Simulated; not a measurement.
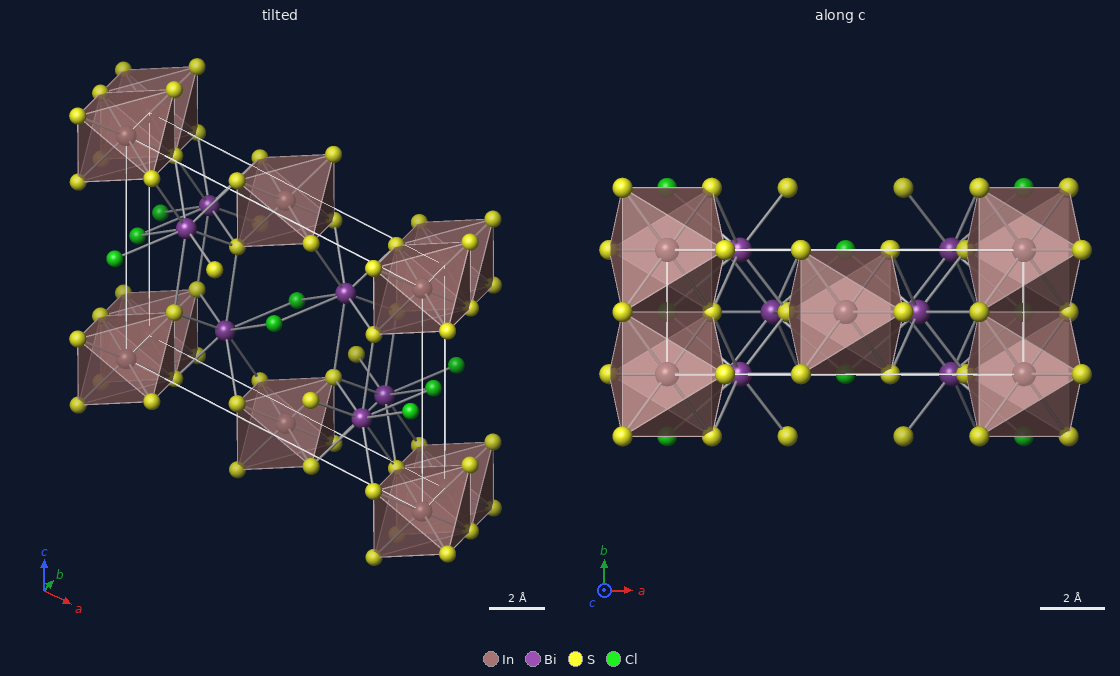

The image is a polyhedral drawing of a crystal, viewed slightly off an axis and along the c axis. Thin lines show the conventional unit cell, with boundary atoms drawn in all their periodic places. Some atoms of the next cells are drawn as well.

InBi$_{2}$S$_{4}$Cl, space group C2/m (No. 12), a = 12.381 Å, b = 3.907 Å, c = 8.469 Å, α = 90.00°, β = 114.99°, γ = 90.00°. The initial geometry was a structure listed in the Materials Project. Earlier steps of the study, as a rule a relaxation of our own, may have changed the cell and positions, so they can lie some per cent off the listed ones. It was the input of a calculation with the program.

This one geometry was computed with an electronic-structure code (DFT, plane waves, PAW) at five levels of theory: PBE with spin-orbit coupling, PBE0, r2SCAN, HSE06 and PBE.

**Which level gives the highest pressure at this volume, and what does that say about its equilibrium volume?**

Highest: PBE with spin-orbit coupling (2.8 GPa) and PBE (2.5 GPa), which points to the largest equilibrium volume. Lowest, with the smallest volume: PBE0 (0.1 GPa) and HSE06 (0.2 GPa). Levels within 0.5 GPa of each other can't be told apart.

**How does the band gap change with the level of theory?**

PBE with spin-orbit coupling: a gap of 1.40 eV, indirect; PBE: a gap of 1.66 eV, indirect; r2SCAN: a gap of 1.95 eV, indirect; HSE06: a gap of 2.34 eV, indirect; PBE0: a gap of 2.99 eV, indirect.

**Collect the results in a table.**

| level | cutoff (eV) | k-mesh of the run's cell | gap (eV) | pressure (GPa) |
| --- | --- | --- | --- | --- |
| PBE with spin-orbit coupling | 420 | 8×8×4 | 1.40 | 2.8 |
| PBE0 | 420 | 4×4×2 | 2.99 | 0.1 |
| r2SCAN | 500 | 8×8×4 | 1.95 | 1.0 |
| HSE06 | 420 | 4×4×2 | 2.34 | 0.2 |
| PBE | 420 | 8×8×4 | 1.66 | 2.5 |

Gaps are taken on the k-mesh, the band path or extra points of each run.

Run times: 5 timed runs behind this (inputs of 8 atoms) took 21 s to 3.1 min of wall time each (median 2.5 min), on 4 threads of Arm Neoverse V1. Of these: PBE band structure, 21 s; r2SCAN single point, 37 s; PBE0 single point, 2.9 min; HSE06 single point, 3.1 min. Launch command: `dft run input.yaml --threads 4 --pin off --max-ram 5529MiB --backend cpu --events-out ev --progress --plain --runs-dir out`. The times give a sense of scale, and aren't a controlled comparison. The hosts were shared with other jobs. The program was a development build.
